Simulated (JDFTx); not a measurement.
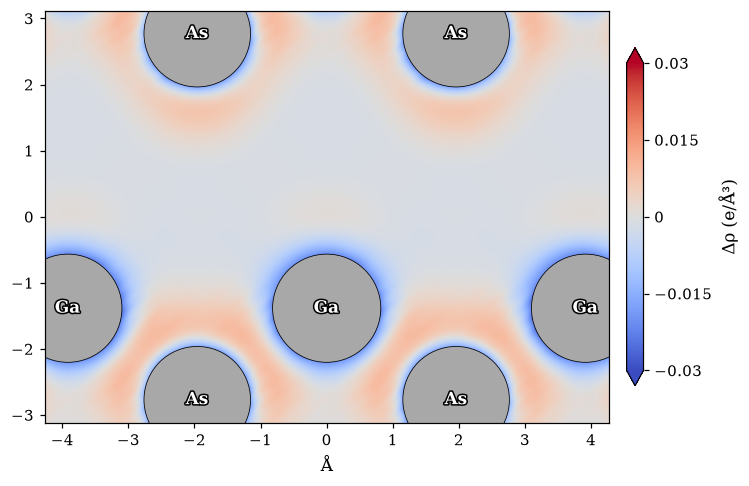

GaAs. Difference of the valence pseudo-densities of two functionals at the same geometry, on the (11̄0) plane of the calculation cell: RPBE less LDA.

Both computed with JDFTx (plane waves, pseudopotentials), on the same k-point mesh. Grey discs cover the atomic cores.

```
As Ga
1.0
     0.00000    2.76914    2.76914
     2.76914    0.00000    2.76914
     2.76914    2.76914    0.00000
As Ga
1 1
Cartesian
  4.1537 4.1537 4.1537
  0.0000 0.0000 0.0000
```

Q: What does the difference map show?

A: Against LDA, RPBE gives less density around Ga (−0.009 e/Å³ on average at 1.0 Å from the nucleus) and a change of +0.007 e/Å³ at the midpoint of Ga–As.

Run times: of two timed runs behind this (inputs of 2 atoms), the shorter took 78 s of wall time and the longer 2.3 min, on one thread of Arm Neoverse V1 or Intel Xeon Platinum 8375C (Ice Lake). The hosts were shared, so the times are rough.
